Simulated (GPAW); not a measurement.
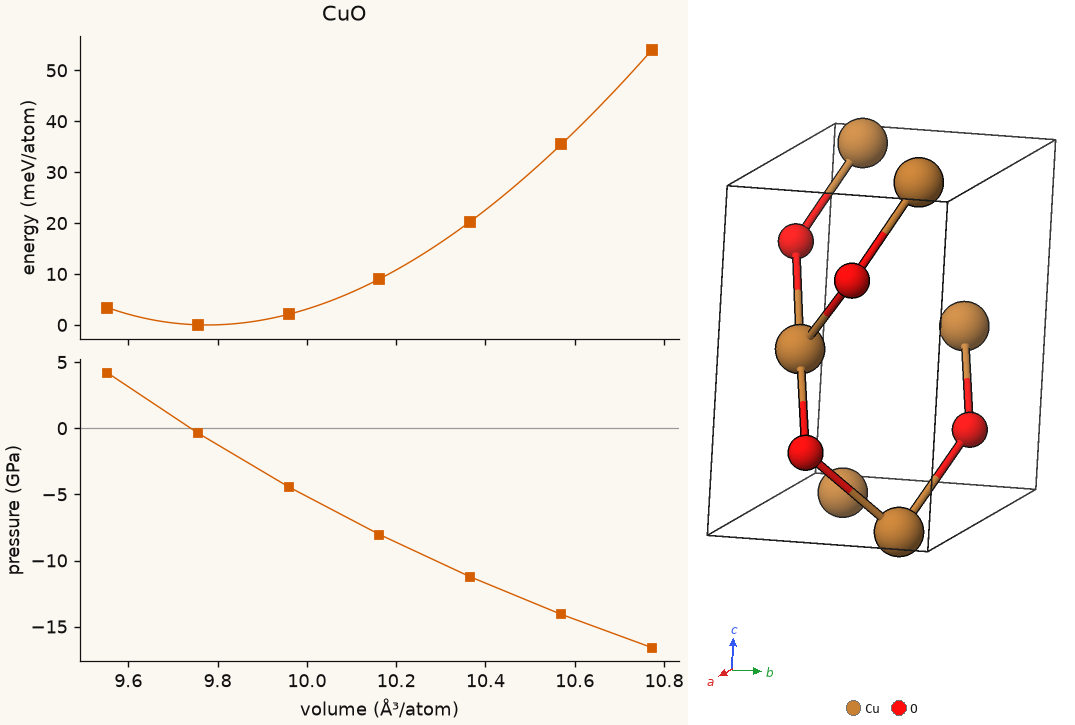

The figure shows the energy and pressure against volume for CuO, space group Cc (No. 9). The conventional cell is drawn beside the plot.

The given structure:
```cif
data_structure
_symmetry_space_group_name_H-M 'P 1'
_symmetry_Int_Tables_number 1
_cell_length_a 2.9040
_cell_length_b 2.9040
_cell_length_c 5.1321
_cell_angle_alpha 97.781
_cell_angle_beta 97.781
_cell_angle_gamma 72.316
_cell_volume 40.65
loop_
_atom_site_label
_atom_site_type_symbol
_atom_site_fract_x
_atom_site_fract_y
_atom_site_fract_z
_atom_site_occupancy
Cu1 Cu 0.49680 0.00320 0.50000 1
Cu2 Cu 0.00320 0.49680 0.00000 1
O1 O 0.40560 0.57140 0.75370 1
O2 O 0.57140 0.40560 0.25370 1
```

Computed with GPAW 26.7.0: PAW DFT in plane waves, on a grid or in atomic orbitals, no spin polarisation; energies at scaled volumes of the given cell, shape and fractions fixed, counted from the fit's minimum, third-order Birch-Murnaghan fit. Level: LDA.

```
         setting                                 value
          k mesh                                 6×6×4
     occupations                           Fermi–Dirac
  smearing width                               0.05 eV
      potentials  GPAW PAW data sets (gpaw data 1.2.1)
     wave cutoff                                800 eV
program settings                              basis pw
```

What equilibrium volume and bulk modulus follow from the curve?

A third-order Birch–Murnaghan fit gives V0 = 9.78 Å³/atom, B0 = 205 GPa and B′ = 4.6.

What does the pressure do across the range?

It falls from 4.21 GPa at volume 9.55 Å³/atom to −16.58 GPa at 10.77 Å³/atom, and changes sign near 9.74 Å³/atom.

Caveats: the atomic fractions, and in a volume scan the shape, are frozen while scaling, which makes layered, chain and framework solids too stiff.

The computed values:

| volume (Å³/atom) | energy (meV/atom) | pressure (GPa) |
| --- | --- | --- |
| 9.55 | 3.41 | 4.21 |
| 9.76 | 0.03 | −0.36 |
| 9.96 | 2.12 | −4.43 |
| 10.16 | 9.05 | −8.03 |
| 10.37 | 20.32 | −11.23 |
| 10.57 | 35.48 | −14.06 |
| 10.77 | 54.00 | −16.58 |

Time and hardware: the LDA equation of state behind this (4 atoms in its input) took 2.7 min (wall time) on 4 MPI ranks of Arm Neoverse V2. The host was shared with other jobs, which can slow a run.
